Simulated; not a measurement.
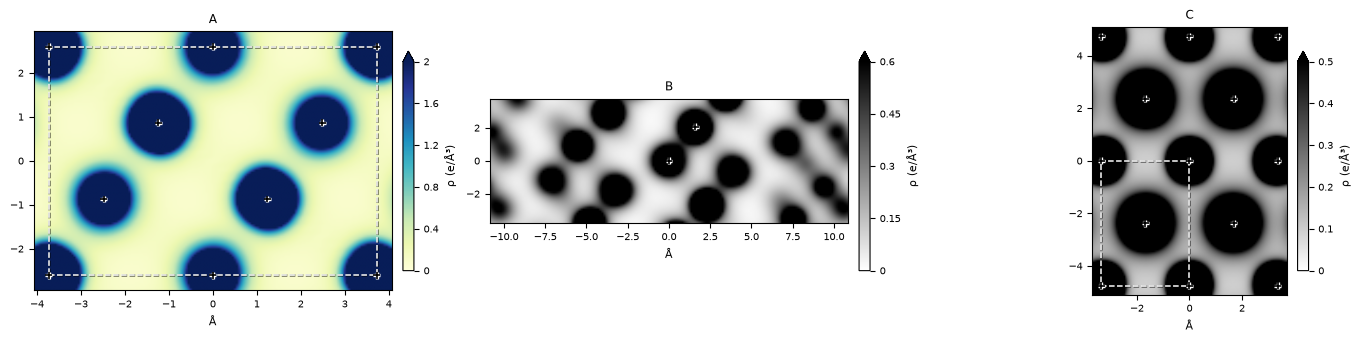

The valence pseudo-density of 3 systems, each on a plane through atoms (crosses mark nuclei in the plane).

The calculation used an electronic-structure code, DFT, PBE, PAW with the program's default frozen-core files, scalar-relativistic.

System 1: CoO, the (110) plane of the conventional cell. Space group R-3m; changed on purpose from its base cell (equal xy, yz and zx shear strains of +1 %, PAW files); spin-polarised.

```xyz
6
Lattice="2.1208 0.0000 -2.1208 -2.1208 2.1208 0.0000 4.3056 4.3056 4.3056" Properties=species:S:1:pos:R:3 pbc="T T T"
Co    0.0000    0.0000    0.0000
Co    2.1422    2.1421    0.0213
Co    2.1635    4.2843    2.1635
O     0.0107    2.1315    0.0107
O     2.1528    2.1528    2.1528
O     4.2950    4.2950    2.1741
```

System 2: ScPt, the (011) plane of the conventional cell. Space group Pm-3m; a structure from a database of computed crystals, not necessarily the ambient phase; computed pressure about −6 GPa in this cell; computed without spin polarisation.

```xyz
2
Lattice="3.3539 0.0000 0.0000 0.0000 3.3539 0.0000 0.0000 0.0000 3.3539" Properties=species:S:1:pos:R:3 pbc="T T T"
Sc    1.6770    1.6770    1.6770
Pt    0.0000    0.0000    0.0000
```

System 3: TePt, the (111) plane of the conventional cell. Space group R-3m.

```
Te Pt
1.0
     4.00960    0.00000    0.00000
    -2.00480    3.47242    0.00000
     0.00000    0.00000   20.65610
Te Pt
6 6
Cartesian
  0.0000 2.3150 5.4280
  0.0000 0.0000 12.3133
  2.0048 1.1575 19.1986
  0.0000 2.3150 1.4575
  0.0000 0.0000 8.3428
  2.0048 1.1575 15.2281
  2.0048 1.1575 4.1878
  0.0000 2.3150 11.0731
  0.0000 0.0000 17.9584
  0.0000 0.0000 2.6977
  2.0048 1.1575 9.5830
  0.0000 2.3150 16.4683
```

Match each panel to its system.

Answer. Panel A is system 1, CoO: the plane holds Co and O. Co–O (2.13 Å): ρ is about 0.41 e/Å³ halfway. Panel B is system 3, TePt: the plane holds Te and Pt. Te–Pt (2.63 Å): the density is about 0.53 e/Å³ at the midpoint. Panel C is system 2, ScPt: the plane holds Sc and Pt. Sc–Pt (2.90 Å): the density is about 0.24 e/Å³ at the midpoint, with its minimum of 0.21 e/Å³ about 1.3 Å from Sc.

Cost: 3 timed runs behind this (inputs of 2 to 4 atoms) needed 4.9 to 99 s of wall time each, on one thread of Intel Xeon 6975P-C (Granite Rapids), where recorded. Launch command of the longest: `dft run input.yaml --threads 1 --pin off --max-ram 3072MiB --backend cpu --events-out ev --progress --plain --runs-dir out`. Some hosts were shared with other jobs. The program was a development build.
